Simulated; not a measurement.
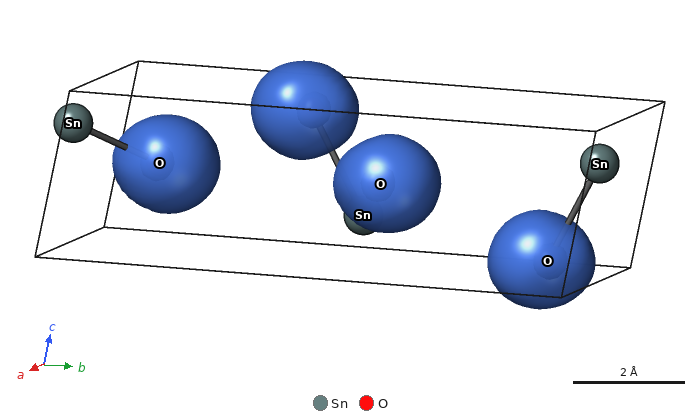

Figure 1: SnO₂. Isosurface of the electron localisation function at 0.65 (blue), seen slightly off an axis. Only the valence region is drawn (cores and ρ < 0.01 e/Å³ removed). Sticks mark near contacts.

Space group P2₁; a cell that goes back to a database of computed crystals (as listed there, or changed since), not necessarily the ambient phase.

Method: DFT PBE+D3(BJ), scalar-relativistic, plane waves, PAW.

Core electrons are frozen (PAW), and the valence fields are smoothed inside the atomic spheres.

Describe the localisation domains.

The surface consists of four regions wrapped around O (the valence shell of each), counted in one cell of 6 atoms. Any copies at cell faces, edges or corners count once. Profiles from the grid: Sn–O (2.11 Å): the ELF peaks at about 0.80 in the valence shell of O, 0.6 Å from its nucleus, and is about 0.25 at the midpoint (no shared electron pair shows on this line).

Does the calculation make it a metal, or give it a gap?

It is gapped, with a Kohn–Sham gap of 2.2 eV on the k-point mesh, an upper bound to the gap of this method.

Time and hardware: the PBE+D3(BJ) single point behind this (6 atoms in its input) needed 58 s of wall time on 2 threads of Arm Neoverse V1, with a peak memory of 0.82 GiB. Launch command: `dft run input.yaml --threads 2 --pin off --max-ram 4096MiB --backend cpu --events-out ev --progress --plain --runs-dir out`. The host was shared, and the program was a development build.
